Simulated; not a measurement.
```cif
data_structure
_symmetry_space_group_name_H-M 'P 1'
_symmetry_Int_Tables_number 1
_cell_length_a 6.3631
_cell_length_b 6.3631
_cell_length_c 3.5526
_cell_angle_alpha 90.000
_cell_angle_beta 90.000
_cell_angle_gamma 120.000
_cell_volume 124.57
loop_
_atom_site_label
_atom_site_type_symbol
_atom_site_fract_x
_atom_site_fract_y
_atom_site_fract_z
_atom_site_occupancy
Y1 Y 0.33333 0.66667 0.25000 1
Y2 Y 0.66667 0.33333 0.75000 1
H1 H 0.86155 0.14016 0.25000 1
H2 H 0.72140 0.86155 0.75000 1
H3 H 0.27860 0.13845 0.25000 1
H4 H 0.13845 0.85984 0.75000 1
H5 H 0.14016 0.27860 0.75000 1
H6 H 0.85984 0.72140 0.25000 1
O1 O 0.60315 0.68869 0.75000 1
O2 O 0.68869 0.08553 0.25000 1
O3 O 0.39685 0.31131 0.25000 1
O4 O 0.31131 0.91447 0.75000 1
O5 O 0.08553 0.39685 0.75000 1
O6 O 0.91447 0.60315 0.25000 1
```

Space group P6₃/m; a structure from a database of computed crystals, not necessarily the ambient phase.

The calculation used DFT, PBE, plane-wave PAW, default files, scalar-relativistic.

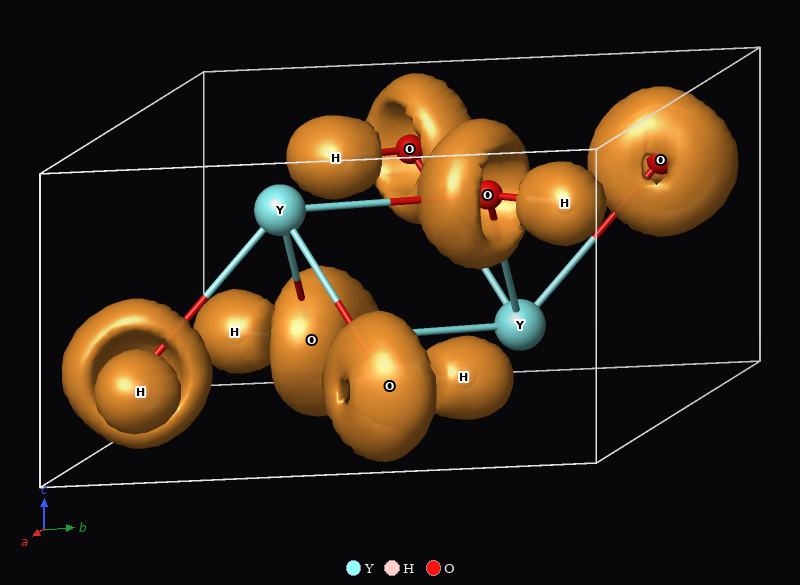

YH3O3. Isosurface of the electron localisation function at 0.8 (orange), seen at an oblique angle. Only the valence region is drawn (cores and ρ < 0.01 e/Å³ removed). Sticks mark near contacts.

Question: What do the ELF domains correspond to?

Answer: The ELF exceeds this value in six regions around hydrogen nuclei and six regions wrapped around O (the valence shell of each), counted in one cell of 14 atoms. Any copies at cell faces, edges or corners count once. Along the contacts the grid gives the following. O–H (0.97 Å): the ELF climbs to about 1 towards the hydrogen, as it does in any bond to H; an ordinary covalent bond to hydrogen. Y–O (2.43 Å): the ELF is about 0.10 at the midpoint (an ionic contact with no shared pair).

The run behind this (14 atoms in its input) took 4.9 s on one thread of Intel Xeon 6975P-C (Granite Rapids). Launch command: `dft run input.yaml --threads 1 --pin off --max-ram 2560MiB --backend cpu --events-out ev --progress --plain --runs-dir out`. The host was shared, and the program was a development build.
